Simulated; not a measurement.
## CoSi2: a changed input and its effect

System: CoSi2 (3 atoms in the cell).
Method of run A: DFT PBE, scalar-relativistic, plane waves, PAW, no spin polarisation.

The structure derives from an entry of the Crystallography Open Database. Text and figures count atoms from 1; the logs count them from 0 in places.

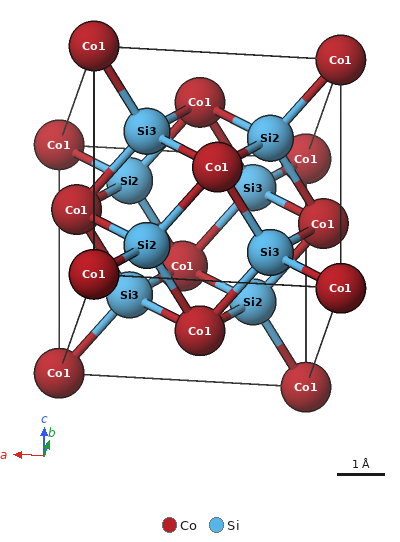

**Figure 1.** The input geometry (ball-and-stick view of the cell 4 times as large as that of the calculation, set on its symmetry axes, seen at an oblique angle; atoms are numbered from 1 in the order of the input).

### Input file, run A
```yaml
crystal:
  lattice:
    - [0.0, 2.6799390578, 2.6799390578]
    - [2.6799390578, 0.0, 2.6799390578]
    - [2.6799390578, 2.6799390578, 0.0]
  atoms:
    - { symbol: Co, position: [0.0, 0.0, 0.0] }
    - { symbol: Si, position: [0.25, 0.25, 0.25] }
    - { symbol: Si, position: [0.75, 0.75, 0.75] }
basis:
  ecutwfc: 420
kpoints:
  mp_grid: { grid: [18, 18, 18] }
hamiltonian:
  xc: pbe
scf:
  occupations: { method: gaussian, width: 0.15 }
output:
  forces: true
  stress: true
  eigenvalues: true
```

Launched with:
```bash
dft run input.yaml --threads 1 --pin off --max-ram 2560MiB --backend cpu --events-out ev --progress --plain --runs-dir out
```

Hardware: 1 thread of AMD EPYC (Zen 3), 32 GiB of memory available, shared host.

### Output, shortened to warnings, some set-up lines, iterations and results (run A)
```
Basis set: ecut = 420 eV, 749 PW (Γ), exchange–correlation on 54×54×54 points (8 copies of the dense FFT grid, shifted against one another)
Symmetry: 48 space group operations
k-points: 195 of 5832
Initial density: superposition of atomic densities (neutral atoms: chi_scale 0, normalization atom), corrected by the library's trained network
[...]
SCF iter   1: F=—  HF=-6399.181749 eV  |F-HF|=—  |Δ(HF+E_count)|=         —  Δρ=6.39e-3  dr2=1.57e-2  ethr=1.77e-3  ⟨swp⟩=5.0  Hψ=16884  notcnv=0
SCF iter   2: F=—  HF=-6399.180976 eV  |F-HF|=—  |Δ(HF+E_count)|=   7.73e-4  Δρ=3.28e-3  dr2=5.11e-3  ethr=6.26e-5  ⟨swp⟩=1.0  Hψ=4876  notcnv=0
SCF iter   3: F=—  HF=-6399.180793 eV  |F-HF|=—  |Δ(HF+E_count)|=   1.84e-4  Δρ=8.96e-4  dr2=2.21e-4  ethr=2.04e-5  ⟨swp⟩=1.7  Hψ=4171  notcnv=0
SCF iter   4: F=—  HF=-6399.180857 eV  |F-HF|=—  |Δ(HF+E_count)|=   6.45e-5  Δρ=4.68e-4  dr2=6.62e-5  ethr=8.86e-7  ⟨swp⟩=2.4  Hψ=5436  notcnv=0
SCF iter   5: F=—  HF=-6399.180858 eV  |F-HF|=—  |Δ(HF+E_count)|=   8.71e-7  Δρ=1.11e-4  dr2=5.73e-6  ethr=2.65e-7  ⟨swp⟩=2.0  Hψ=4117  notcnv=0
SCF iter   6: F=—  HF=-6399.180862 eV  |F-HF|=—  |Δ(HF+E_count)|=   3.84e-6  Δρ=1.29e-4  dr2=4.16e-6  ethr=2.29e-8  ⟨swp⟩=2.5  Hψ=4912  notcnv=0
SCF iter   7: F=—  HF=-6399.180862 eV  |F-HF|=—  |Δ(HF+E_count)|=   1.45e-7  Δρ=2.53e-5  dr2=1.94e-7  ethr=1.66e-8  ⟨swp⟩=2.4  Hψ=4497  notcnv=0
SCF iter   8: F=-6399.180862 eV  HF=-6399.180862 eV  |F-HF|=1.62e-8  |Δ(HF+E_count)|=   1.17e-8  Δρ=9.09e-6  dr2=2.00e-8  ethr=4.00e-10  ⟨swp⟩=4.7  Hψ=11109  notcnv=0
SCF 1 converged in 8 iterations: F = -6399.180862 eV  dr2 = 2.00e-8
SCF converged after 8 iterations
Free energy (F): -6399.180862 eV
Harris-Foulkes:  -6399.180862 eV  (|F-HF|=1.62e-8)
Internal energy: -6399.169023 eV  (E = F + TS)
E sigma→0 (E₀):  -6399.174942 eV
Entropy (-TS):   -0.011839 eV (-3.946 meV/atom)
Fermi energy:    12.842049 eV
--- Per-component energies (eV) ---
  E_band       = -284.893328
  E_kinetic    = 547.350318
  E_local      = -4098.586931  (includes V_loc(G=0)·N_el)
  E_nonlocal   = 501.206188
  E_hartree    = 1783.115734
  E_xc         = -274.034631
  E_vxc        = -305.169267  (∫ρ·V_xc dr)
  E_paw        = -2541.410951  (= ΣΔE_a)
  E_vpaw       = -495.913604  (= ΣTr[D̂ρ^β])
  E_aug_tail   = 0.000158  (compensation charges beyond the density's cutoff)
  E_ewald      = -2316.808907
  E_smearing   = -0.011839  (= −TS)
  E_closure    = 0.000000  (closes the sum)
  Σ components = -6399.180862   (vs F -6399.180862, Δ=0.00e0)
--- Forces (eV/Å), atoms counted from 1 ---
  atom   1  Co    -0.00000000     0.00000000     0.00000000
  atom   2  Si    -0.00000000     0.00000000     0.00000000
  atom   3  Si     0.00000000    -0.00000000     0.00000000
  max |Σ_I F_I| component: 3.70e-17 eV/Å
--- Stress (GPa, compression-positive) ---
        0.009835      -0.000000       0.000000
        0.000000       0.009835      -0.000000
        0.000000      -0.000000       0.009835
  P = ⅓ Tr σ = 0.0098 GPa (0.098 kbar)
```

The input of run B differs as follows (lines with − go, lines with + come):
```diff
+  precision: f64
-  mp_grid: { grid: [18, 18, 18] }
+  mp_grid: { grid: [24, 24, 24] }
+  dispersion: d4
+  eigensolver: { kind: davidson }
```

Predict how the results change.

The total energies belong to different models, so their difference says nothing on which is more stable or more accurate. The pressure goes from 0.01 to −5.42 GPa. The SCF takes 7 iterations against 8. The irreducible k-points go from 195 to 413. On the same kind of shared host run B took about 3.3 times as long.

### Output, shortened to warnings, some set-up lines, iterations and results (run B)
```
Basis set: ecut = 420 eV, 749 PW (Γ), exchange–correlation on 54×54×54 points (8 copies of the dense FFT grid, shifted against one another)
Symmetry: 48 space group operations
k-points: 413 of 13824
Initial density: superposition of atomic densities (neutral atoms: chi_scale 0, normalization atom), corrected by the library's trained network
[...]
SCF iter   1: F=—  HF=-6400.557839 eV  |F-HF|=—  |Δ(HF+E_count)|=         —  Δρ=7.03e-3  dr2=1.84e-2  ethr=1.77e-3  ⟨swp⟩=6.9  Hψ=33215  notcnv=0
SCF iter   2: F=—  HF=-6400.556875 eV  |F-HF|=—  |Δ(HF+E_count)|=   9.64e-4  Δρ=3.03e-3  dr2=4.66e-3  ethr=7.35e-5  ⟨swp⟩=2.4  Hψ=12698  notcnv=0  defer=44
SCF iter   3: F=—  HF=-6400.556739 eV  |F-HF|=—  |Δ(HF+E_count)|=   1.36e-4  Δρ=5.67e-4  dr2=2.33e-4  ethr=1.46e-6  ⟨swp⟩=3.8  Hψ=26890  notcnv=0  defer=6
SCF iter   4: F=—  HF=-6400.556831 eV  |F-HF|=—  |Δ(HF+E_count)|=   9.18e-5  Δρ=4.71e-4  dr2=7.51e-5  ethr=9.32e-7  ⟨swp⟩=3.0  Hψ=13252  notcnv=0  defer=6
SCF iter   5: F=—  HF=-6400.556844 eV  |F-HF|=—  |Δ(HF+E_count)|=   1.32e-5  Δρ=1.01e-4  dr2=7.33e-6  ethr=3.01e-7  ⟨swp⟩=2.8  Hψ=12633  notcnv=0  defer=5
SCF iter   6: F=—  HF=-6400.556847 eV  |F-HF|=—  |Δ(HF+E_count)|=   3.44e-6  Δρ=4.24e-5  dr2=6.17e-7  ethr=2.93e-8  ⟨swp⟩=3.4  Hψ=16091  notcnv=0
SCF iter   7: F=-6400.556848 eV  HF=-6400.556848 eV  |F-HF|=3.20e-8  |Δ(HF+E_count)|=   3.85e-7  Δρ=1.54e-5  dr2=9.21e-8  ethr=2.47e-9  ⟨swp⟩=3.0  Hψ=14800  notcnv=0
SCF 1 converged in 7 iterations: F = -6400.556848 eV  dr2 = 9.21e-8
  Residual-converged pass: ⟨swp⟩=4.0  Hψ=18518  notcnv=0  max |occ|·‖R‖ = 6.6e-6 eV (tolerance 6.7e-6 eV)  dr2=9.29e-8  dr2_onsite=4.68e-8  max |Δocc| = 1.3e-8
SCF converged after 7 iterations
Free energy (F): -6400.556848 eV
Harris-Foulkes:  -6400.556848 eV  (|F-HF|=3.20e-8)
Internal energy: -6400.545019 eV  (E = F + TS)
E sigma→0 (E₀):  -6400.550933 eV
Entropy (-TS):   -0.011829 eV (-3.943 meV/atom)
Fermi energy:    12.837393 eV
--- Per-component energies (eV) ---
  E_band       = -284.901103
  E_kinetic    = 547.352066
  E_local      = -4098.578587  (includes V_loc(G=0)·N_el)
  E_nonlocal   = 501.199578
  E_hartree    = 1783.111321
  E_xc         = -274.035480
  E_vxc        = -305.170463  (∫ρ·V_xc dr)
  E_paw        = -2541.409168  (= ΣΔE_a)
  E_vpaw       = -495.905755  (= ΣTr[D̂ρ^β])
  E_aug_tail   = 0.000158  (compensation charges beyond the density's cutoff)
  E_ewald      = -2316.808907
  E_disp       = -1.375999  (pairwise vdW)
  E_smearing   = -0.011829  (= −TS)
  E_closure    = 0.000000  (closes the sum)
  Σ components = -6400.556848   (vs F -6400.556848, Δ=0.00e0)
--- Forces (eV/Å), atoms counted from 1 ---
  atom   1  Co    -0.00000000     0.00000000     0.00000000
  atom   2  Si     0.00000000    -0.00000000    -0.00000000
  atom   3  Si    -0.00000000    -0.00000000     0.00000000
  max |Σ_I F_I| component: 2.78e-17 eV/Å
--- Stress (GPa, compression-positive) ---
       -5.424128       0.000000      -0.000000
       -0.000000      -5.424128       0.000000
        0.000000       0.000000      -5.424128
  P = ⅓ Tr σ = -5.4241 GPa (-54.241 kbar)
```

### The two runs side by side

| quantity | run A | run B |
| --- | --- | --- |
| outcome | converged | converged |
| free energy per atom (eV) | −2133.0603 | −2133.5189 |
| energy per atom, smearing taken to zero (eV) | −2133.0583 | −2133.5170 |
| gap on the mesh (eV) | 0.00 | 0.00 |
| pressure (GPa) | 0.01 | −5.42 |
| largest force (eV/Å) | 0.000 | 0.000 |
| SCF iterations | 8 | 7 |
| irreducible k-points | 195 | 413 |
| plane waves at Γ | 749 | 749 |
| wall time (shared host) | 5.8 s | 19 s |

For both runs: The run has no spin polarisation, so a magnetic state may lie lower. For run B: The cell is under a tension of 5.4 GPa at this level, so it is not at its volume of zero pressure.
